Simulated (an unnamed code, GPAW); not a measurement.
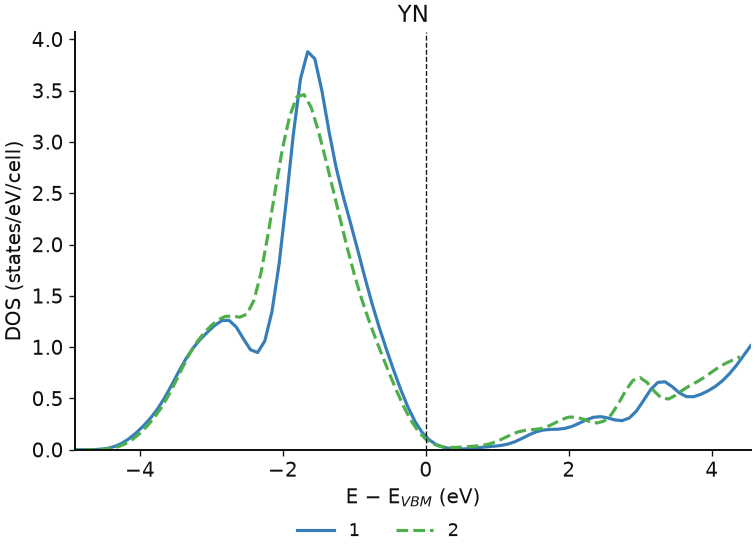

Total densities of states of rocksalt YN, space group Fm-3m, 2 atoms in the primitive cell (cubic a = 4.877 Å), by two methods on the same cell. The DOS curves are built from the levels of the k mesh with Gaussians 0.55 eV wide, which also blur the band edges; ripples of that width can come from the mesh. Each is counted from its own valence-band top.

**Which curve is which? The methods: PBEsol+U (4 eV) (GPAW), r2SCAN (unnamed-code LAPW).**

1 is PBEsol+U (4 eV) (GPAW); 2 is r2SCAN (unnamed-code LAPW). PBEsol+U (4 eV) (GPAW) gives a gap of 0.86 eV and r2SCAN (unnamed-code LAPW) gives a gap of 0.56 eV.

Settings. PBEsol+U (4 eV) (GPAW): Y d U = 4 eV, PAW data sets generated in the run's folder for this functional, no spin polarisation, no spin-orbit coupling, 9×9×9 k mesh, 800 eV cutoff, Fermi-Dirac smearing of 0.05 eV (GPAW 26.7.0). r2SCAN (unnamed-code LAPW): all-electron LAPW, no spin polarisation, no spin-orbit coupling, 9×9×9 k mesh, Fermi-Dirac smearing of 0.05 eV (unnamed code).

Gaps are the smallest over all k points computed. The two runs differ in program as well. The cell is at 2 GPa in r2SCAN (unnamed-code LAPW) and 8 GPa in PBEsol+U (4 eV) (GPAW). LDA, GGA and most meta-GGA functionals understate gaps.

Wall-clock with 2 atoms in the input: r2SCAN band structure in the unnamed code, 13 s, on one thread of AMD EPYC 7R43 (Zen 3). The hosts were shared with other jobs. The unnamed code was a development build.
